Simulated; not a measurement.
## What a change does: single-point calculation on Hf4CS8O

System: Hf4CS8O (slab, 14 atoms in the cell).
Method of run A: DFT PBE+D3(BJ), scalar-relativistic, plane waves, PAW, PAW set soft_1, no spin polarisation.

The structure derives from a Materials Project entry. Text and figures count atoms from 1; the logs count them from 0 in places.

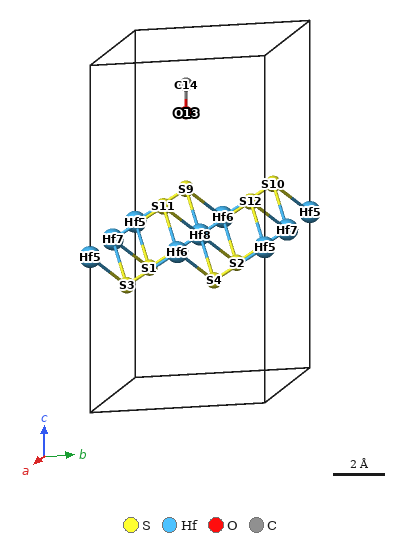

**Figure 1.** The input geometry (ball-and-stick view of the cell of the calculation, with the vacuum cut short, seen slightly off an axis; atoms are numbered from 1 in the order of the input). An atom can appear more than once, as a periodic image. Near neighbours in the periodic cell (some may lie outside the picture): S has 3 Hf at 2.55 Å; Hf has 6 S at 2.55 Å; O has 1 C at 1.15 Å; C has 1 O at 1.15 Å.

**Input file, run A**
```yaml
crystal:
  lattice:
    - [7.2367046085, 0.0, 0.0]
    - [-3.6183523043, 6.2671700307, 0.0]
    - [0.0, 0.0, 21.7607800614]
  atoms:
    - { symbol: S, position: [0.3333333333, 0.1666666667, 0.1838169399] }
    - { symbol: S, position: [0.3333333333, 0.6666666667, 0.1838169399] }
    - { symbol: S, position: [0.8333333333, 0.1666666667, 0.1838169399] }
    - { symbol: S, position: [0.8333333333, 0.6666666667, 0.1838169399] }
    - { symbol: Hf, position: [0.0, 0.0, 0.2506982753] }
    - { symbol: Hf, position: [0.0, 0.5, 0.2506982753] }
    - { symbol: Hf, position: [0.5, 0.0, 0.2506982753] }
    - { symbol: Hf, position: [0.5, 0.5, 0.2506982753] }
    - { symbol: S, position: [0.1666666667, 0.3333333333, 0.3175796107] }
    - { symbol: S, position: [0.1666666667, 0.8333333333, 0.3175796107] }
    - { symbol: S, position: [0.6666666667, 0.3333333333, 0.3175796107] }
    - { symbol: S, position: [0.6666666667, 0.8333333333, 0.3175796107] }
    - { symbol: O, position: [0.1666666667, 0.3333333333, 0.4600377391] }
    - { symbol: C, position: [0.1666666667, 0.3333333333, 0.5128851094] }
basis:
  ecutwfc: 420
kpoints:
  mp_grid: { grid: [6, 6, 1] }
hamiltonian:
  xc: pbe
  pseudopotentials: { kind: paw, paw: { folder: soft_1 } }
  dispersion: d3bj
scf:
  occupations: { method: gaussian, width: 0.05 }
output:
  forces: true
  eigenvalues: true
efield:
  axis: 3
  dipole_correction: true
  ramp_width: 0.04
```

Launched with:
```bash
dft run input.yaml --threads 1 --pin off --max-ram 3072MiB --backend cpu --events-out ev --progress --plain --runs-dir out
```

Hardware: 1 thread of Arm Neoverse V1, 24 GiB of memory available, shared host.

**Output, shortened to warnings, some set-up lines, iterations and results (run A)**
```
Basis set: ecut = 420 eV, 19297 PW (Γ), exchange–correlation on 100×100×300 points (8 copies of the dense FFT grid, shifted against one another)
Symmetry: 6 space group operations
k-points: 7 of 36 (time reversal used)
[...]
SCF iter   1: F=—  HF=-70947.875500 eV  |F-HF|=—  |Δ(HF+E_count)|=         —  Δρ=3.37e-2  dr2=1.46e1  ethr=3.10e-3  p=0.000 e·Å  D=1.21e-7 V/Å  ΔV_dip=-0.00 eV  …
SCF iter   2: F=—  HF=-70943.973394 eV  |F-HF|=—  |Δ(HF+E_count)|=    3.90e0  Δρ=1.48e-2  dr2=2.03e0  ethr=3.10e-3  p=0.061 e·Å  D=1.11e-2 V/Å  ΔV_dip=-0.24 eV  …
SCF iter   3: F=—  HF=-70943.653640 eV  |F-HF|=—  |Δ(HF+E_count)|=   3.20e-1  Δρ=8.30e-3  dr2=6.14e-1  ethr=1.26e-3  p=-0.065 e·Å  D=-1.19e-2 V/Å  ΔV_dip=0.26 eV  …
SCF iter   4: F=—  HF=-70943.570314 eV  |F-HF|=—  |Δ(HF+E_count)|=   8.33e-2  Δρ=3.57e-3  dr2=7.82e-2  ethr=3.79e-4  p=0.005 e·Å  D=9.98e-4 V/Å  ΔV_dip=-0.02 eV  …
SCF iter   5: F=—  HF=-70943.574057 eV  |F-HF|=—  |Δ(HF+E_count)|=   3.74e-3  Δρ=1.51e-3  dr2=2.81e-2  ethr=4.82e-5  p=-0.040 e·Å  D=-7.24e-3 V/Å  ΔV_dip=0.16 eV  …
SCF iter   6: F=—  HF=-70943.571582 eV  |F-HF|=—  |Δ(HF+E_count)|=   2.47e-3  Δρ=3.24e-4  dr2=3.37e-3  ethr=1.73e-5  p=-0.007 e·Å  D=-1.34e-3 V/Å  ΔV_dip=0.03 eV  …
SCF iter   7: F=—  HF=-70943.571301 eV  |F-HF|=—  |Δ(HF+E_count)|=   2.82e-4  Δρ=1.80e-4  dr2=3.39e-4  ethr=2.08e-6  p=-0.017 e·Å  D=-3.06e-3 V/Å  ΔV_dip=0.07 eV  …
SCF iter   8: F=—  HF=-70943.571328 eV  |F-HF|=—  |Δ(HF+E_count)|=   2.73e-5  Δρ=7.55e-5  dr2=3.59e-5  ethr=2.09e-7  p=-0.015 e·Å  D=-2.74e-3 V/Å  ΔV_dip=0.06 eV  …
SCF iter   9: F=—  HF=-70943.571078 eV  |F-HF|=—  |Δ(HF+E_count)|=   2.50e-4  Δρ=2.53e-5  dr2=4.08e-6  ethr=2.22e-8  p=-0.015 e·Å  D=-2.77e-3 V/Å  ΔV_dip=0.06 eV  …
SCF iter  10: F=—  HF=-70943.571083 eV  |F-HF|=—  |Δ(HF+E_count)|=   5.02e-6  Δρ=6.44e-6  dr2=5.59e-7  ethr=2.52e-9  p=-0.015 e·Å  D=-2.75e-3 V/Å  ΔV_dip=0.06 eV  …
SCF iter  11: F=-70943.571083 eV  HF=-70943.571083 eV  |F-HF|=5.66e-9  |Δ(HF+E_count)|=   1.23e-8  Δρ=1.21e-6  dr2=1.45e-8  ethr=6.17e-11  p=-0.015 e·Å  D=-2.75e-3 V/Å  …
SCF 1 converged in 11 iterations: F = -70943.571083 eV  dr2 = 1.45e-8
SCF converged after 11 iterations
Free energy (F): -70943.571083 eV
Harris-Foulkes:  -70943.571083 eV  (|F-HF|=5.66e-9)
Internal energy: -70943.571083 eV  (E = F + TS)
E sigma→0 (E₀):  -70943.571083 eV
Fermi energy:    -1.528909 eV
Dipole field:    D = -0.002749 V/Å  (p = -0.014996 e·Å, saw-weighted, corrected)
Work function:   Φ+ = 5.7955 eV   Φ− = 5.7357 eV
Levels:          The Fermi level and band energies are counted from a zero that moves with the ramp; work functions are not
--- Per-component energies (eV) ---
  E_band       = -2629.982225
  E_kinetic    = 2707.307219
  E_local      = -151166.416394  (includes V_loc(G=0)·N_el)
  E_nonlocal   = 599.141942
  E_hartree    = 73708.280092
  E_xc         = -1888.960205
  E_vxc        = -1820.077322  (∫ρ·V_xc dr)
  E_paw        = -35921.259477  (= ΣΔE_a)
  E_vpaw       = -365.679750  (= ΣTr[D̂ρ^β])
  E_aug_tail   = 0.001089  (compensation charges beyond the density's cutoff)
  E_efield     = 0.000021  (sawtooth field / dipole correction)
  E_vefield    = -0.808574  (∫n·V_field dr)
  E_ewald      = 41021.173840
  E_disp       = -2.839209  (pairwise vdW)
  E_smearing   = -0.000000  (= −TS)
  E_closure    = -0.000000  (closes the sum)
  Σ components = -70943.571083   (vs F -70943.571083, Δ=0.00e0)
--- Forces (eV/Å), atoms counted from 1 ---
  atom   1  S      0.00966331    -0.00557912     0.00056843
  atom   2  S     -0.00000000     0.01115823     0.00056843
  atom   3  S     -0.00966331    -0.00557912     0.00056843
  atom   4  S     -0.00000000     0.00000000    -0.00744035
  atom   5  Hf    -0.00000000     0.04245000     0.00989622
  atom   6  Hf     0.03676277    -0.02122500     0.00989622
  atom   7  Hf    -0.00000000    -0.00000000    -0.02032913
  atom   8  Hf    -0.03676277    -0.02122500     0.00989622
  atom   9  S      0.00000000    -0.00000000    -0.20199419
  atom  10  S      0.00051811     0.00029913     0.01905511
  atom  11  S      0.00000000    -0.00059827     0.01905511
  atom  12  S     -0.00051811     0.00029913     0.01905511
  atom  13  O      0.00000000     0.00000000     1.68258648
  atom  14  C     -0.00000000    -0.00000000    -1.54140605
  max |Σ_I F_I| component: 2.40e-5 eV/Å
```

The input of run B differs as follows (lines with − go, lines with + come):
```diff
-    - { symbol: O, position: [0.1666666667, 0.3333333333, 0.4600377391] }
-    - { symbol: C, position: [0.1666666667, 0.3333333333, 0.5128851094] }
+    - { symbol: O, position: [0.25, 0.5, 0.4600377391] }
+    - { symbol: C, position: [0.25, 0.5, 0.5128851094] }
```

Predict how the results change.

With the same functional and potentials, run B lies 2.1 meV per atom lower. The largest force goes from 1.683 to 1.593 eV/Å. The number of SCF iterations is the same. The irreducible k-points go from 7 to 13. On the same kind of shared host run B took about 1.8 times as long.

**Output, shortened to warnings, some set-up lines, iterations and results (run B)**
```
Basis set: ecut = 420 eV, 19297 PW (Γ), exchange–correlation on 100×100×300 points (8 copies of the dense FFT grid, shifted against one another)
Symmetry: 2 space group operations
k-points: 13 of 36 (time reversal used)
[...]
SCF iter   1: F=—  HF=-70947.899563 eV  |F-HF|=—  |Δ(HF+E_count)|=         —  Δρ=3.37e-2  dr2=1.46e1  ethr=3.10e-3  p=0.000 e·Å  D=1.21e-7 V/Å  ΔV_dip=-0.00 eV  …
SCF iter   2: F=—  HF=-70944.000964 eV  |F-HF|=—  |Δ(HF+E_count)|=    3.90e0  Δρ=1.48e-2  dr2=2.03e0  ethr=3.10e-3  p=0.058 e·Å  D=1.06e-2 V/Å  ΔV_dip=-0.23 eV  …
SCF iter   3: F=—  HF=-70943.682365 eV  |F-HF|=—  |Δ(HF+E_count)|=   3.19e-1  Δρ=8.28e-3  dr2=6.12e-1  ethr=1.25e-3  p=-0.071 e·Å  D=-1.30e-2 V/Å  ΔV_dip=0.28 eV  …
SCF iter   4: F=—  HF=-70943.599611 eV  |F-HF|=—  |Δ(HF+E_count)|=   8.28e-2  Δρ=3.57e-3  dr2=7.84e-2  ethr=3.78e-4  p=-0.000 e·Å  D=-6.74e-5 V/Å  ΔV_dip=0.00 eV  …
SCF iter   5: F=—  HF=-70943.603338 eV  |F-HF|=—  |Δ(HF+E_count)|=   3.73e-3  Δρ=1.51e-3  dr2=2.85e-2  ethr=4.84e-5  p=-0.047 e·Å  D=-8.68e-3 V/Å  ΔV_dip=0.19 eV  …
SCF iter   6: F=—  HF=-70943.600846 eV  |F-HF|=—  |Δ(HF+E_count)|=   2.49e-3  Δρ=3.31e-4  dr2=3.54e-3  ethr=1.76e-5  p=-0.015 e·Å  D=-2.69e-3 V/Å  ΔV_dip=0.06 eV  …
SCF iter   7: F=—  HF=-70943.600545 eV  |F-HF|=—  |Δ(HF+E_count)|=   3.01e-4  Δρ=1.79e-4  dr2=3.25e-4  ethr=2.18e-6  p=-0.024 e·Å  D=-4.42e-3 V/Å  ΔV_dip=0.10 eV  …
SCF iter   8: F=—  HF=-70943.600563 eV  |F-HF|=—  |Δ(HF+E_count)|=   1.80e-5  Δρ=7.58e-5  dr2=3.55e-5  ethr=2.00e-7  p=-0.023 e·Å  D=-4.14e-3 V/Å  ΔV_dip=0.09 eV  …
SCF iter   9: F=—  HF=-70943.600272 eV  |F-HF|=—  |Δ(HF+E_count)|=   2.91e-4  Δρ=2.54e-5  dr2=4.07e-6  ethr=2.19e-8  p=-0.023 e·Å  D=-4.17e-3 V/Å  ΔV_dip=0.09 eV  …
SCF iter  10: F=—  HF=-70943.600277 eV  |F-HF|=—  |Δ(HF+E_count)|=   4.95e-6  Δρ=6.41e-6  dr2=5.57e-7  ethr=2.51e-9  p=-0.023 e·Å  D=-4.14e-3 V/Å  ΔV_dip=0.09 eV  …
SCF iter  11: F=-70943.600277 eV  HF=-70943.600277 eV  |F-HF|=6.85e-9  |Δ(HF+E_count)|=   1.11e-8  Δρ=1.27e-6  dr2=1.60e-8  ethr=6.17e-11  p=-0.023 e·Å  D=-4.13e-3 V/Å  …
SCF 1 converged in 11 iterations: F = -70943.600277 eV  dr2 = 1.60e-8
SCF converged after 11 iterations
Free energy (F): -70943.600277 eV
Harris-Foulkes:  -70943.600277 eV  (|F-HF|=6.85e-9)
Internal energy: -70943.600277 eV  (E = F + TS)
E sigma→0 (E₀):  -70943.600277 eV
Fermi energy:    -1.541473 eV
Dipole field:    D = -0.004140 V/Å  (p = -0.022579 e·Å, saw-weighted, corrected)
Work function:   Φ+ = 5.8240 eV   Φ− = 5.7339 eV
Levels:          The Fermi level and band energies are counted from a zero that moves with the ramp; work functions are not
--- Per-component energies (eV) ---
  E_band       = -2631.801118
  E_kinetic    = 2707.165421
  E_local      = -151162.004111  (includes V_loc(G=0)·N_el)
  E_nonlocal   = 599.123118
  E_hartree    = 73705.413091
  E_xc         = -1888.910182
  E_vxc        = -1820.008486  (∫ρ·V_xc dr)
  E_paw        = -35921.254684  (= ΣΔE_a)
  E_vpaw       = -365.676707  (= ΣTr[D̂ρ^β])
  E_aug_tail   = 0.001096  (compensation charges beyond the density's cutoff)
  E_efield     = 0.000047  (sawtooth field / dipole correction)
  E_vefield    = -1.217433  (∫n·V_field dr)
  E_ewald      = 41019.705762
  E_disp       = -2.839833  (pairwise vdW)
  E_smearing   = -0.000000  (= −TS)
  E_closure    = 0.000000  (closes the sum)
  Σ components = -70943.600277   (vs F -70943.600277, Δ=0.00e0)
--- Forces (eV/Å), atoms counted from 1 ---
  atom   1  S      0.00717698    -0.00321358    -0.00116141
  atom   2  S     -0.00000000     0.00400442     0.00301973
  atom   3  S     -0.00717698    -0.00321358    -0.00116141
  atom   4  S      0.00000000    -0.00285733    -0.00469477
  atom   5  Hf    -0.00000000     0.02480853     0.00591518
  atom   6  Hf     0.02379805    -0.01174352     0.00934428
  atom   7  Hf     0.00000000    -0.00102513    -0.01009605
  atom   8  Hf    -0.02379805    -0.01174352     0.00934428
  atom   9  S      0.00000000    -0.02795795    -0.09329116
  atom  10  S      0.00239927    -0.00248386     0.01597719
  atom  11  S     -0.00000000     0.00021818     0.01578671
  atom  12  S     -0.00239927    -0.00248386     0.01597719
  atom  13  O     -0.00000000     0.04230666     1.59234218
  atom  14  C      0.00000000    -0.00461751    -1.55731023
  max |Σ_I F_I| component: 8.29e-6 eV/Å
```

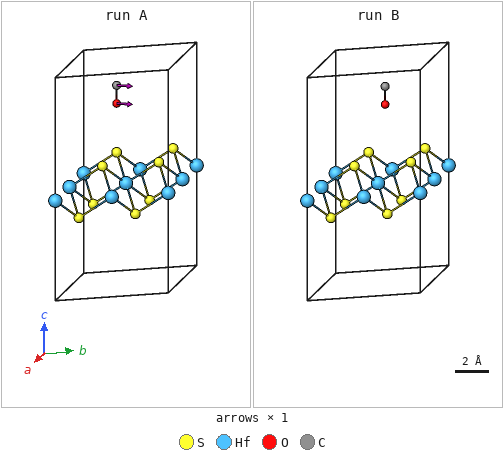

**Figure 2.** The two input geometries at one scale (ball-and-stick view of the cell of the calculation, with the vacuum cut short, seen slightly off an axis). The pink arrows on the first give the shifts of the atoms relative to the cell, at true length. The largest moves, 1.04 Å, are those of O and C atoms. By element the largest moves are O 1.04 Å, C 1.04 Å. S and Hf stay in place. The cell stays as it was.

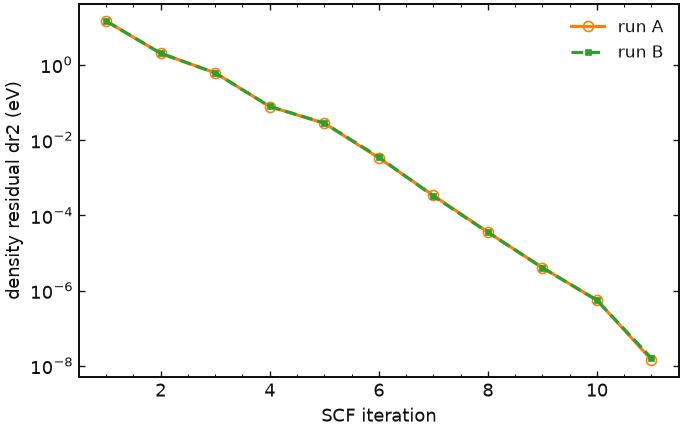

**Figure 3.** Convergence of the two runs: density residual dr2 against the SCF iteration. Run A takes 11 iterations in all, and run B takes 11.

**The two runs side by side**

| quantity | run A | run B |
| --- | --- | --- |
| outcome | converged | converged |
| free energy per atom (eV) | −5067.3979 | −5067.4000 |
| gap on the mesh (eV) | 1.21 | 1.21 |
| work function (eV) | 5.80 | 5.82 |
| largest force (eV/Å) | 1.683 | 1.593 |
| SCF iterations | 11 | 11 |
| irreducible k-points | 7 | 13 |
| plane waves at Γ | 19297 | 19297 |
| wall time (shared host) | 95 s | 2.9 min |

For both runs: Spin–orbit coupling is left out, which matters for Hf.
